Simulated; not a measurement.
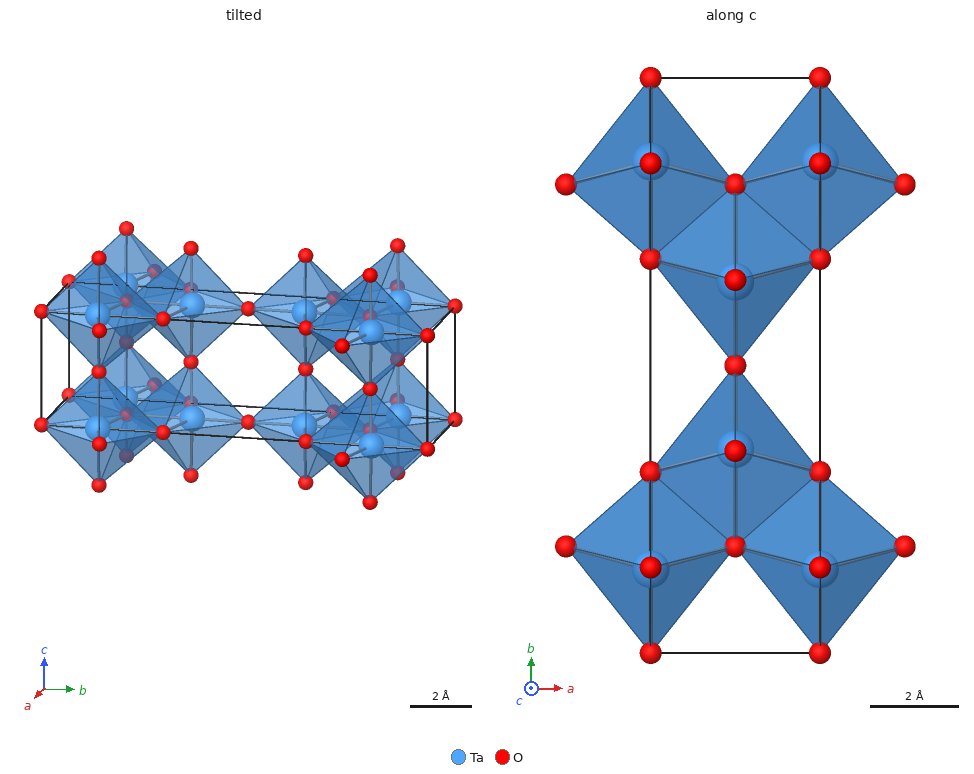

A polyhedral rendering, viewed slightly off an axis and along the c axis. The outline marks the conventional unit cell. Some atoms of the next cells are drawn as well.

Ta$_{2}$O$_{5}$, space group Cmmm (No. 65), a = 3.876 Å, b = 13.164 Å, c = 3.896 Å, α = 90.00°, β = 90.00°, γ = 90.00°. The structure was taken from a structure listed in the Materials Project. The cell was then strained or its atoms displaced on purpose. It was run through an electronic-structure code as a DFT input.

This one geometry was computed with an electronic-structure code (DFT, plane waves, PAW) at three levels of theory: r2SCAN, PBE and HSE06. It was relaxed with r2SCAN and then strained.

**Which level gives the highest pressure at this volume, and what does that say about its equilibrium volume?**

Highest: PBE (-1.6 GPa), which points to the largest equilibrium volume. Lowest, with the smallest volume: HSE06 (-7.8 GPa). Levels within 0.5 GPa of each other can't be told apart.

**How does the band gap change with the level of theory?**

PBE: a gap of 2.20 eV, indirect; r2SCAN: a gap of 2.61 eV, indirect; HSE06: a gap of 3.57 eV, indirect.

**Collect the results in a table.**

| level | cutoff (eV) | k-mesh of the run's cell | gap (eV) | pressure (GPa) |
| --- | --- | --- | --- | --- |
| r2SCAN | 500 | 8×6×8 | 2.61 | -6.7 |
| PBE | 420 | 8×6×8 | 2.20 | -1.6 |
| HSE06 | 420 | 4×4×4 | 3.57 | -7.8 |

Gaps are taken on the k-mesh or band path of each run.

Wall times with 7 atoms in the input: PBE single point, 11 s on 2 threads; r2SCAN single point, 24 s on 2 threads; HSE06 single point, 45 s on one NVIDIA H100 GPU, with 2 threads. They ran on 2 threads of AMD EPYC 7R13 (Zen 3), plus one NVIDIA H100 GPU for one of the runs. This isn't a like-for-like benchmark. The hosts were shared, and the program was a development build.
